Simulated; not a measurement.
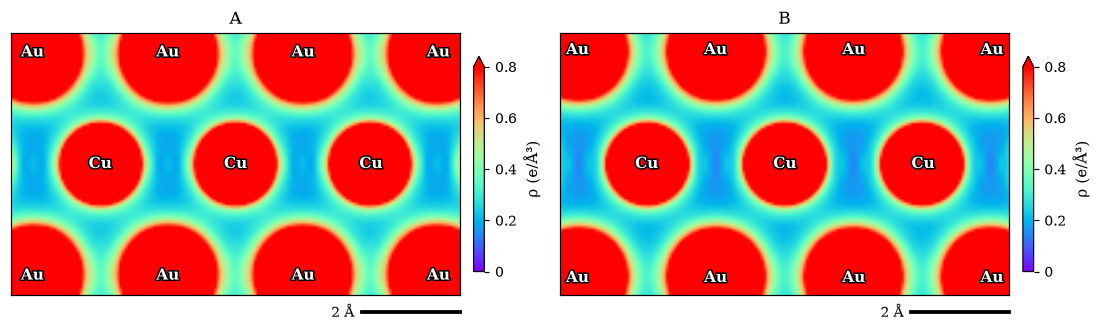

CuAu. The valence electron density of two cells that differ in size, on the (011̄) plane of each (indices in the axes of the calculation cell), at one length scale and on one colour scale: B has 14.6 Å³ an atom and A 13.7.

The calculation used Kohn-Sham DFT of a periodic cell, PBE0, built-in PAW.

In a PAW calculation such maps are meaningful between the atoms, not at the nuclei.

The larger cell:

```cif
data_structure
_symmetry_space_group_name_H-M 'P 1'
_symmetry_Int_Tables_number 1
_cell_length_a 2.8107
_cell_length_b 2.8107
_cell_length_c 3.6850
_cell_angle_alpha 90.000
_cell_angle_beta 90.000
_cell_angle_gamma 90.000
_cell_volume 29.11
loop_
_atom_site_label
_atom_site_type_symbol
_atom_site_fract_x
_atom_site_fract_y
_atom_site_fract_z
_atom_site_occupancy
Au1 Au 0.00000 0.00000 0.00000 1
Cu1 Cu 0.50000 0.50000 0.50000 1
```

The smaller cell: a = 2.753 Å, b = 2.753 Å, c = 3.610 Å, α = 90.00°, β = 90.00°, γ = 90.00°.

What does the compression do to the bonding and the properties?

From the larger cell to the smaller, the shortest Cu–Cu contact goes from 2.81 to 2.75 Å, and the density at its midpoint from 0.14 to 0.22 e/Å³; Au–Au goes from 2.81 to 2.75 Å, and the density at its midpoint from 0.33 to 0.36 e/Å³; Cu–Au goes from 2.71 to 2.65 Å, and the density at its midpoint from 0.29 to 0.32 e/Å³; the pressure goes from 3.1 to 14 GPa.

Time and hardware: of two timed runs behind this (PBE0 single point; inputs of 2 atoms), the shorter needed 22 s of wall time and the longer 23 s, on 2 threads of Arm Neoverse V1. Launch command: `dft run input.yaml --threads 2 --pin off --max-ram 5632MiB --backend cpu --events-out ev --progress --plain --runs-dir out`. The hosts were shared with other jobs. The program was a development build.
